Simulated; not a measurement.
**Run report: SnO, band-structure calculation (part 2 of 2)**

SnO (slab, 4 atoms in the cell); DFT PBE+D3(BJ), scalar-relativistic, plane waves, PAW, no spin polarisation; cutoff 420 eV, 6×6×1 k-mesh, Gaussian smearing of 0.02 eV. The structure derives from an entry of the Crystallography Open Database. It belongs to a series of runs on one base structure; here: field of +0.35 V/A along the normal, atoms held.

Geometry of the input (Å; fractional positions):
```
3.8207  0.0000  0.0000
-0.0000  3.8207  0.0000
0.0000  0.0000  30.6344
Sn 0.9999  0.9999  0.4614
O  0.9999  0.4999  0.5000
O  0.4999  0.9999  0.5000
Sn 0.4998  0.4998  0.5386
```

## Output, continued
```
--- Per-component energies (eV) ---
  E_band       = -742.227890
  E_kinetic    = 722.263920
  E_local      = -66105.400244  (includes V_loc(G=0)·N_el)
  E_nonlocal   = 31.719613
  E_hartree    = 32884.266772
  E_xc         = -912.389522
  E_vxc        = -379.571554  (∫ρ·V_xc dr)
  E_paw        = -8587.536736  (= ΣΔE_a)
  E_vpaw       = -779.734593  (= ΣTr[D̂ρ^β])
  E_aug_tail   = 0.004806  (compensation charges beyond the density's cutoff)
  E_efield     = -0.048321  (sawtooth field / dipole correction)
  E_vefield    = -0.048323  (∫n·V_field dr)
  E_ewald      = 28783.832582
  E_disp       = -0.548262  (pairwise vdW)
  E_smearing   = -0.000000  (= −TS)
  E_closure    = 0.000000  (closes the sum)
  Σ components = -13183.835391   (vs F -13183.835391, Δ=0.00e0)
--- Forces (eV/Å), atoms counted from 1 ---
  atom   1  Sn     0.00000000     0.00000000     0.14386728
  atom   2  O      0.00000000     0.00000000    -0.14918324
  atom   3  O     -0.00000000    -0.00000000    -0.14918324
  atom   4  Sn     0.00000000     0.00000000     0.15440972
  max |Σ_I F_I| component: 8.95e-5 eV/Å
--- 2D stress c σ (N/m, compression-positive) ---
        0.021943       0.000000       0.000000
        0.000000       0.021943       0.000000
        0.000000       0.000000       0.000000
  P = ½ c Tr σ = 0.0219 N/m
--- Band table (eV; the first three rows and the last of 10) ---
  k-point 0: bands = ["-26.0057", "-25.6362", "-25.6296", "-25.6296", "-25.6256", "-25.5986", "-25.4976", "-25.4732", "-25.4732", "-25.4629", "-24.0582", "-21.5621", "-12.3062", "-10.0555", "-10.0555", "-9.1257", "-7.4768", "-7.0687", "-7.0687", "-5.4687", "-2.4491", "-2.1065", "-1.4945", "-0.4242"]
  k-point 1: bands = ["-25.9928", "-25.6739", "-25.6423", "-25.6280", "-25.6039", "-25.5886", "-25.5310", "-25.4992", "-25.4733", "-25.4504", "-23.8415", "-21.6919", "-12.2380", "-10.0405", "-9.8838", "-9.4881", "-7.7518", "-7.3075", "-7.0147", "-5.4349", "-1.9395", "-1.5432", "-1.1684", "-0.7816"]
  k-point 2: bands = ["-25.9575", "-25.7873", "-25.6521", "-25.6273", "-25.5811", "-25.5746", "-25.5614", "-25.5017", "-25.4739", "-25.4392", "-23.3151", "-22.0794", "-11.9888", "-10.4573", "-9.7653", "-9.3985", "-8.2964", "-7.9227", "-6.6642", "-5.4777", "-1.9178", "-1.5413", "-0.7103", "-0.2153"]
  k-point 9: bands = ["-25.9372", "-25.9372", "-25.6688", "-25.6330", "-25.5692", "-25.5216", "-25.4990", "-25.4950", "-25.4950", "-25.4232", "-22.4198", "-22.4198", "-12.8916", "-12.8436", "-9.2571", "-9.2571", "-6.4301", "-6.4183", "-6.1782", "-6.0058", "-2.2990", "-2.2990", "-0.1821", "-0.1821"]
```

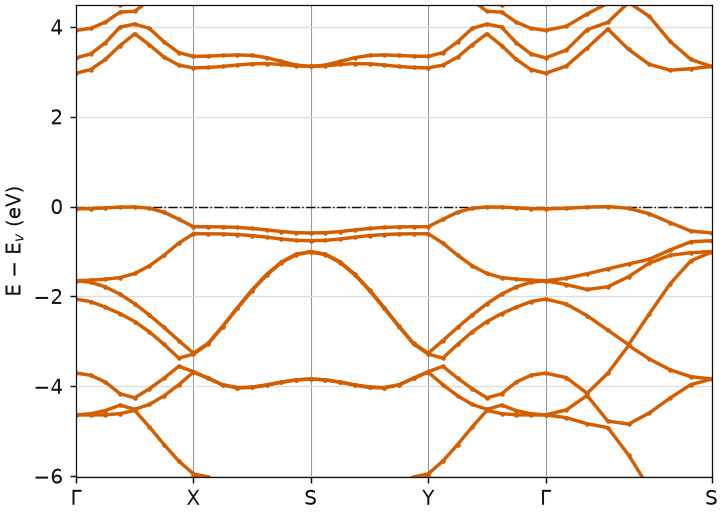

**Figure 1.** Band structure along Γ–X–S–Y–Γ–S, with energies from the valence-band top. There is a gap of 2.97 eV on this path.

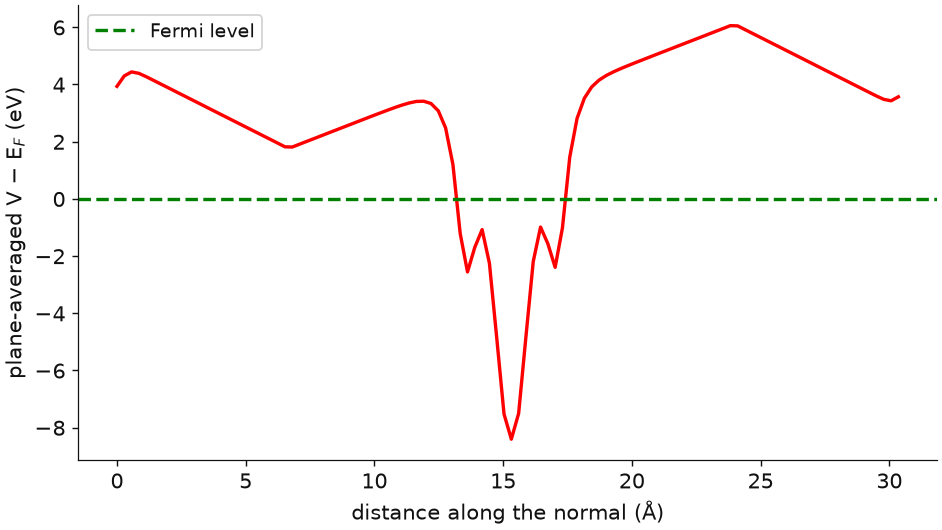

**Figure 2.** Plane average of the electrostatic potential energy of an electron across the cell, from the Fermi level.

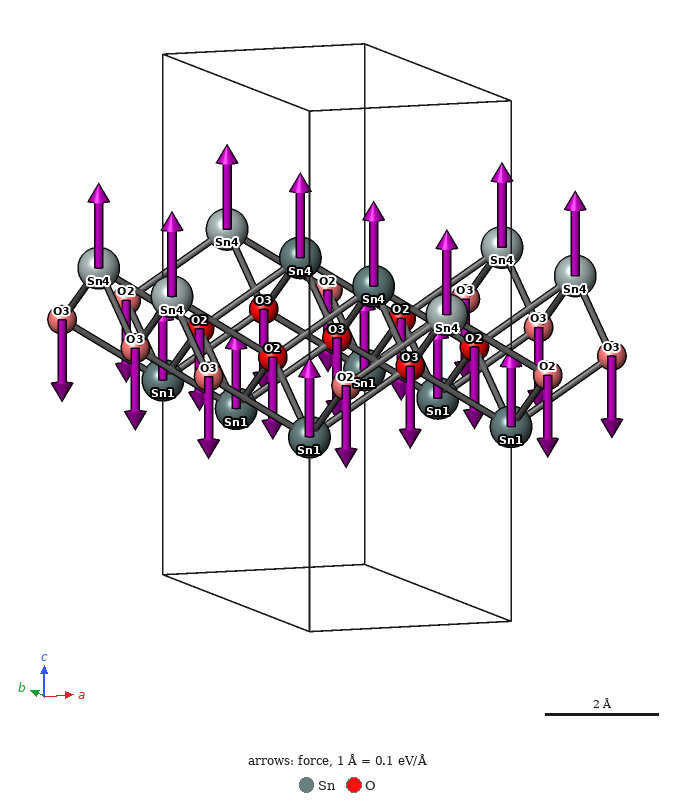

**Figure 3.** Forces on the atoms as pink arrows (ball-and-stick view of the 1 × 2 repeat of the cell, with the vacuum cut short, seen slightly off an axis; neighbours outside the cell are drawn fainter; atoms are numbered from 1 in the order of the input). The largest act on Sn4 (0.15 eV/Å); O2, O3 (0.15 eV/Å); Sn1 (0.14 eV/Å). The geometry is not a stationary point of this energy.

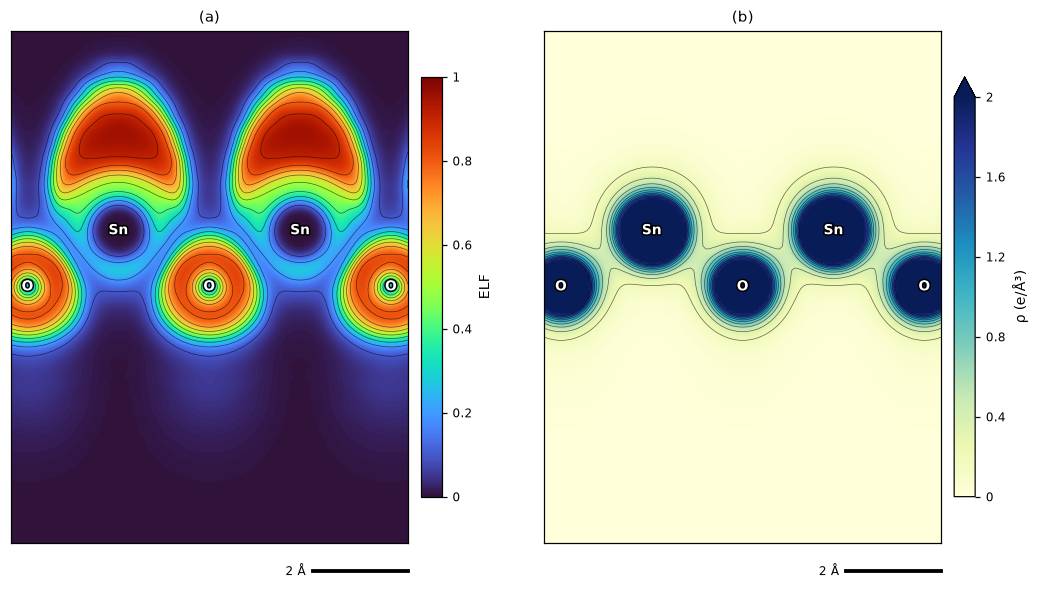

**Figure 4.** (a) electron localisation function; (b) valence electron density on the (100) plane of the calculation cell, a cut from vacuum to vacuum. Sn–O (2.25 Å): the density is about 0.45 e/Å³ at the midpoint; the ELF is about 0.20 at the midpoint. The density dies away to nearly zero in the vacuum. The fields are those of the smooth PAW valence density.

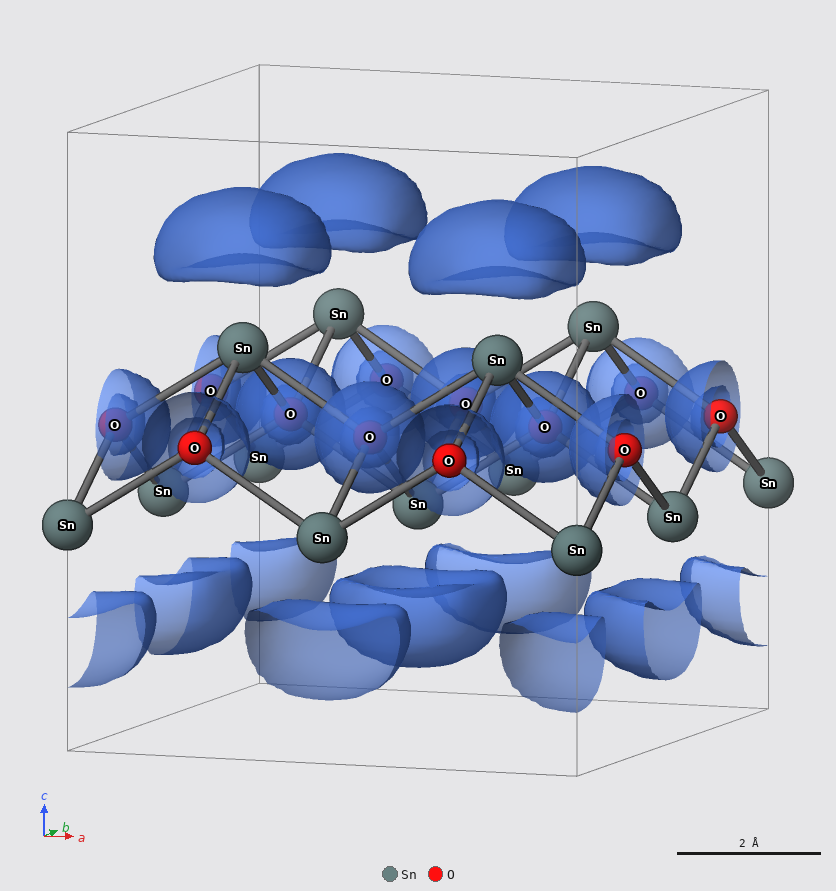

**Figure 5.** Isosurface of the electron localisation function at 0.75 (blue), seen slightly off an axis. Core shells and regions of very low density are left out. Sticks mark near contacts. Values along some short contacts: Sn–O (2.25 Å): the ELF is about 0.20 at the midpoint.

## Key numbers

```tsv
quantity	value
outcome	converged
electrons treated	40
free energy	−13183.8354 eV
Fermi energy	−3.934 eV
gap on the k-point mesh	2.97 eV
gap on the band path	2.97 eV
largest force (length of the vector)	0.154 eV/Å
wall time	5.7 s (CPU time 11 s)
peak memory	0.71 GiB
```

Warnings of the run: the structure was made exactly symmetric; the exchange-correlation potential is rough where the density is thin.

Hardware: 2 threads of AMD EPYC 9R45 (Zen 5). The host was shared with other jobs. The program was a development build.
